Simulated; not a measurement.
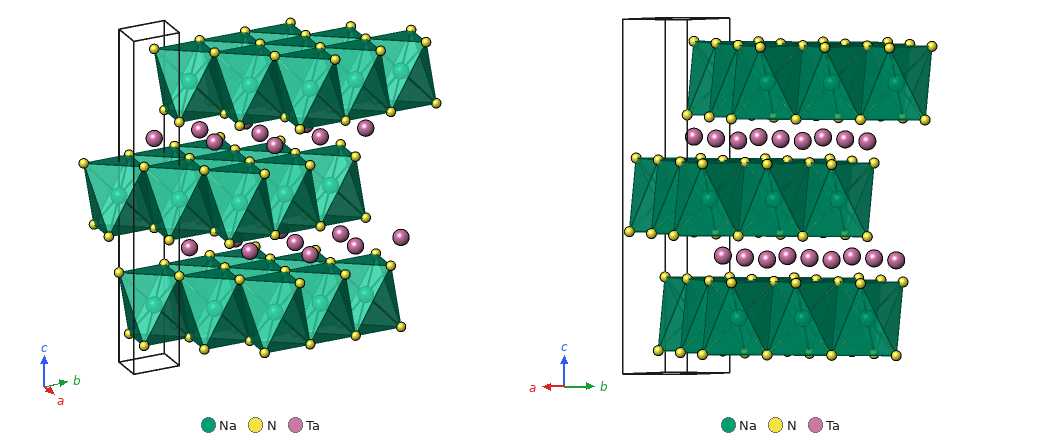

Polyhedra are drawn about Na (bonds: N–Na below 2.8 Å); other atoms are plain spheres. Two views of the same piece.

System NaTaN2 (space group R-3m, No. 166); source of the atomic positions: the input geometry of an electronic-structure calculation (not necessarily at equilibrium).

What figure surrounds each Na atom, and what does it share with the other drawn polyhedra?

Answer. Na: NaN6 octahedron, sharing edges with six neighbours.

What is the connectivity of the polyhedra: isolated, groups, chains, layers or framework?

Answer. They form layers of edge-sharing octahedra parallel to (001). Their corner atoms also have Ta as close neighbours (those links are not drawn).

Run time: the PBE single point behind this (4 atoms in its input) needed 7.2 s of wall time on one thread (processor not recorded). The program was a development build.
